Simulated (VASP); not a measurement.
## Electronic structure of GaHO2 in real space

```yaml
crystal:
  lattice:
    - [2.96465, 0.00000, 0.00000]
    - [0.00000, 4.33356, 0.00000]
    - [0.00000, 0.00000, 4.90007]
  atoms:
    - { symbol: Ga, position: [0.00000, 0.77525, 0.00125] }
    - { symbol: Ga, position: [0.50000, 0.22475, 0.50125] }
    - { symbol: O, position: [0.50000, 0.00880, 0.85026] }
    - { symbol: O, position: [0.00000, 0.99120, 0.35026] }
    - { symbol: O, position: [0.50000, 0.49504, 0.14305] }
    - { symbol: O, position: [0.00000, 0.50496, 0.64305] }
    - { symbol: H, position: [0.00000, 0.69493, 0.51875] }
    - { symbol: H, position: [0.50000, 0.30507, 0.01875] }
```

Space group Pmn2₁; a cell that goes back to a database of computed crystals (as listed there, or changed since), not necessarily the ambient phase; not relaxed (largest force 0.3 eV/Å); computed pressure about 9 GPa in this cell.

Level of theory: Kohn-Sham DFT of a periodic cell, PBE, VASP PAW PBE potentials, recommended in VASP 6.6.1.

In a PAW calculation such maps are meaningful between the atoms, not at the nuclei.

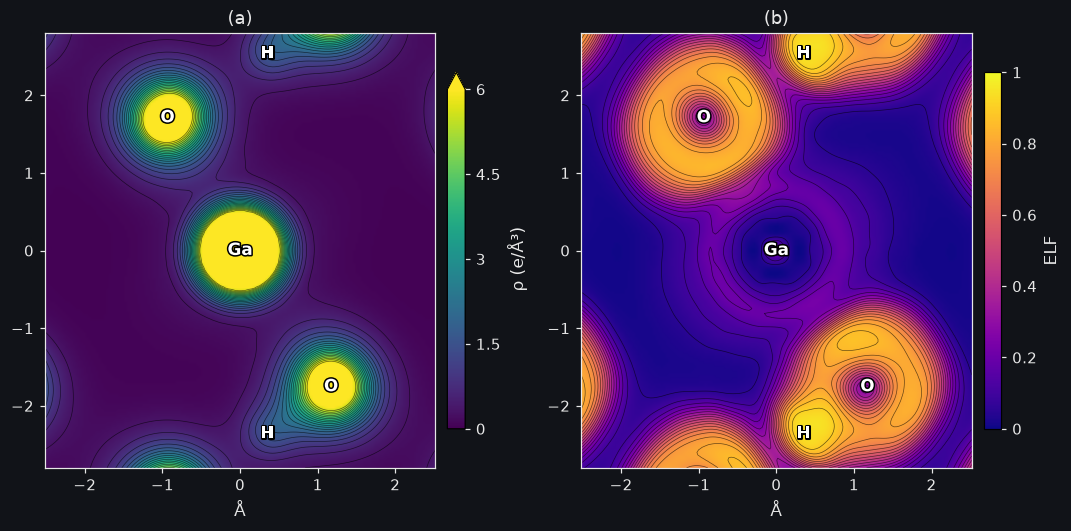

Figure 1. (a) valence pseudo-density; (b) ELF on the (100) plane of the conventional cell.

Q: Read the bonding off the picture.

A:
- The plane passes through Ga, O and H nuclei.
- O–H (1.02 Å): the density is about 3.4 e/Å³ at the midpoint; the ELF climbs to about 0.95 towards the hydrogen, as it does in any bond to H (a covalent bond by its length).
- Ga–O (1.95 Å): ρ is about 0.65 e/Å³ halfway; the ELF peaks at about 0.85 in the valence shell of O, 0.6 Å from its nucleus, and is about 0.40 at the midpoint.
- Ga–O (2.11 Å): ρ at the midpoint is about 0.45 e/Å³; the ELF peaks at about 0.85 in the valence shell of O, 0.6 Å from its nucleus, and is about 0.30 at the midpoint (no localised pair shows between them).
- Between the atoms the lowest density in this plane is 0.03 e/Å³.

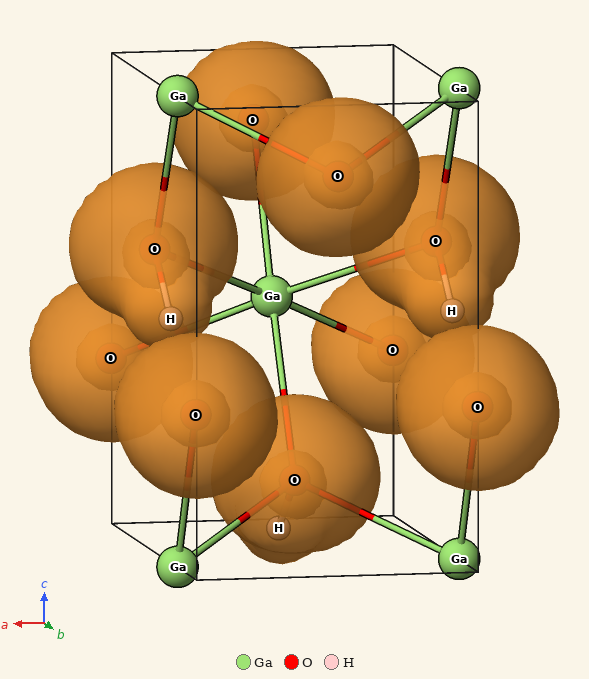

Figure 2. Isosurface of the ELF at 0.7 (orange), seen at an oblique angle. Only the valence region is drawn (cores and ρ < 0.01 e/Å³ removed). Sticks mark near contacts.

Q: Identify the bonds, lone pairs and shells in this picture.

A: At this value the surface marks out two regions wrapped around O (the valence shell of each) and two joined regions spread over several atoms (H, O), in which their bonds and any lone pairs are merged, counted in one cell of 8 atoms. Regions shared between cells count once. Profiles from the grid: Ga–O (1.94 Å): the ELF peaks at about 0.85 in the valence shell of O, 0.6 Å from its nucleus, and is about 0.40 at the midpoint.

Q: Metal or insulator at this level of theory?

A: It is gapped, with a Kohn–Sham gap of 3.4 eV at the computed k-points, an upper bound to the gap of this method.

Time and hardware: the PBE single point behind this (8 atoms in its input) took 71 s of wall time on one MPI rank of Intel Xeon 6975P-C (Granite Rapids). Launch command: `mpirun -np 1 vasp_std > vasp.out`. The host was shared with other jobs.
